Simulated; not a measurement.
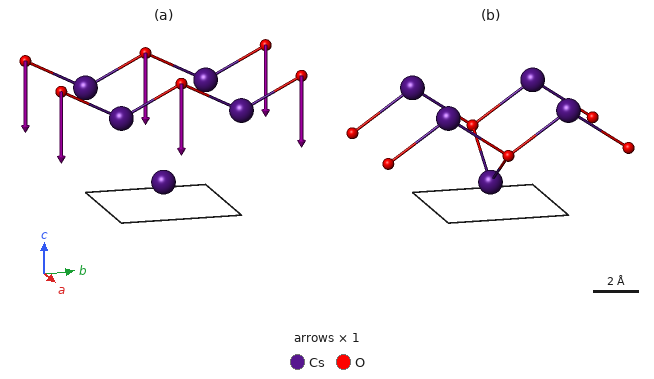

The structure of a slab of composition Cs₂O (cut from the I4/mmm phase) before (left) and after (right) a constrained relaxation, at one scale. The purple arrows give the displacements, at their true length.

Style: ball-and-stick. Shown: the cell of the calculation, outlined in the plane, without the vacuum, slightly off an axis.

Case: O over the place (0/4, 2/4) of the surface cell, its height relaxed. The slab is the (1 1 0) face of Cs with O on it. 2 atoms are held fixed.

The calculation used an electronic-structure code, DFT PBE, scalar-relativistic, plane waves, PAW.

Input file:
```yaml
crystal:
  lattice:
    - [5.527905615, 0.0, 0.0]
    - [0.2312776588, 5.5230653747, 0.0]
    - [0.0, 0.0, 22.8261769052]
  atoms:
    - { symbol: Cs, position: [0.5, 0.5, 0.3723794849] }
    - { symbol: Cs, position: [0.0, 0.0, 0.5400018127] }
    - { symbol: O, position: [0.0, 0.5, 0.6022110914] }
basis:
  ecutwfc: 420
kpoints:
  mp_grid: { grid: [5, 5, 1] }
hamiltonian:
  xc: pbe
scf:
  occupations: { method: gaussian, width: 0.1 }
output:
  forces: true
  eigenvalues: true
  write_density: true
  write_potential: true
  elf: true
  volumetric_format: npy
relax:
  adjacent_minimum: "off"
  f_tol: 0.02
  max_steps: 25
  constraints: [{ sites: [0, 1] }, { site: 2, fix: xy }]
efield:
  axis: 3
  dipole_correction: true
  ramp_width: 0.04
```

Launched with:
```bash
dft run input.yaml --threads 1 --pin off --max-ram 3072MiB --backend cpu --events-out ev --progress --plain --runs-dir out
```

Question: What changed between the two?

Answer: Over 18 accepted moves (19 points after the start) the energy falls by 1.984 eV per cell of the calculation. The largest force component left free by the constraints goes from 1.1 to 0.00096 eV/Å. 1 step only repeated the SCF at the same geometry. O3 moves most: 3.33 Å along the normal (−c). Cs stays in place. The lattice vectors keep their values. Among the contacts that change: Cs1–O3 5.930 → 3.363 Å, Cs2–O3 3.107 → 3.360 Å. New near contacts form: Cs1–O3 (5.93 → 3.36 Å). Among the angles between lasting bonds that change: O3–Cs2–O3 125.6° → 110.7°, Cs2–O3–Cs2 125.6° → 110.7°.

Limits of the set-up: the periodic images lie only 5.5 Å apart, so the values are limited by the cell's size.

The PBE relaxation behind this (3 atoms in its input) took 3.3 min on one thread (processor not recorded). The program was a development build.
